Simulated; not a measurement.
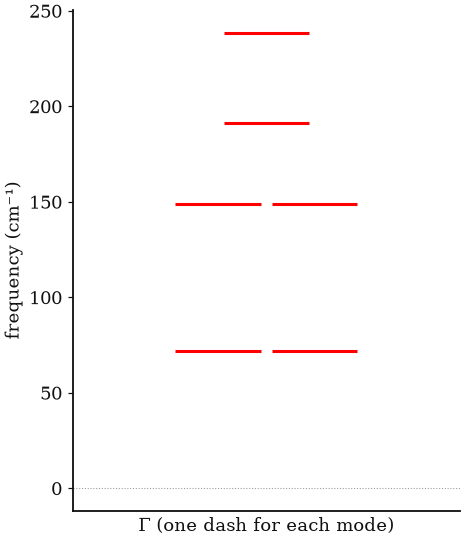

The picture above shows the zone-centre optical phonon frequencies (the three acoustic modes are left out).

How it was computed, with an electronic-structure code: harmonic phonon frequencies at the zone centre with atoms at rest in the given cell, without the long-range term of polar modes, the three translations left out, imaginary frequencies are negative; plane waves with PAW datasets, Γ-centred k mesh. Level: PBEsol, no spin polarisation.

Q: For which of these solids was it computed?
A. ScB₂, P6/mmm (No. 191), 9.6 Å³/atom
B. LiZn, Fd-3m (No. 227), 14.2 Å³/atom
C. Ga₂Cu, P4/mmm (No. 123), 15.1 Å³/atom

A: C, Ga₂Cu: modes from 72.0 to 238.5 cm⁻¹. The others give: ScB₂, modes from 436.9 to 800.3 cm⁻¹; LiZn, modes from 141.4 to 405.4 cm⁻¹.

For Ga₂Cu, limits of the calculation: metal sensitive to the k mesh.

For LiZn, limits of the calculation: metal sensitive to the k mesh.

For ScB₂, limits of the calculation: metal sensitive to the k mesh.

Run times: 3 timed runs behind this (PBEsol phonon) took 63 s to 3.9 min of wall time each, on one thread of Arm Neoverse V1 or Arm Neoverse V2. The hosts were shared, and the program was a development build.
